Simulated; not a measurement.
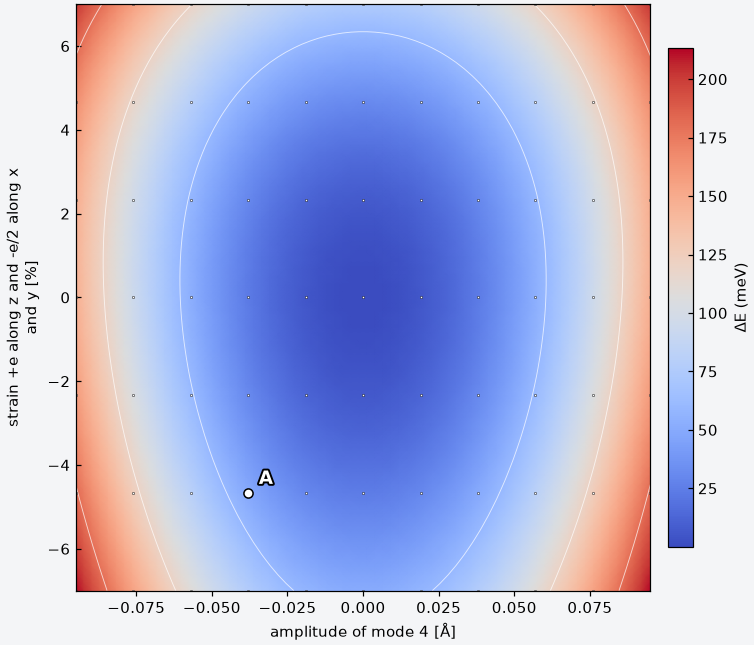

AlN (F-43m, No. 216; 2 atoms in the cell). The energy is mapped over a normal mode and a strain (zone-centre modes of the 2-atom cell of this scan). First axis: amplitude of mode 4 (649 cm⁻¹), largest displacement in the unstrained cell. Second axis: strain +e along z and -e/2 along x and y. Nothing is relaxed (the pattern is fixed in fractional coordinates). The grid has 11 × 7 points; 42 points were computed and 35 follow by symmetry. Points are written as (first, second). Energies are in meV per cell, from the lowest grid point. The calculation used DFT PBEsol, scalar-relativistic, plane waves, PAW. Settings: cutoff 520 eV, k-mesh 10×10×10, gaussian smearing 0.05 eV, no spin polarisation.

In the figure: a smooth colour map with a few white contour lines, dots at the grid points, the point A. Between grid points the surface is interpolated.

### Is A at rest? If not, where is it pushed?

A, at (−0.038 Å, −4.67 %), is not a stationary point. The computed force is 1300 meV for each Å towards larger values of the first coordinate and 9.9 meV for each 1 % towards larger values of the second coordinate.

PAW datasets: the set soft_1.

Timing: the run behind this (2 atoms in its input) took 1.9 min (wall time) on one thread of Intel Xeon 6975P-C (Granite Rapids). Command: `dft run input.yaml --threads 1 --pin off --max-ram 2048MiB --backend cpu --events-out ev --progress --plain --runs-dir out`. The host was shared with other jobs. The program was a development build.
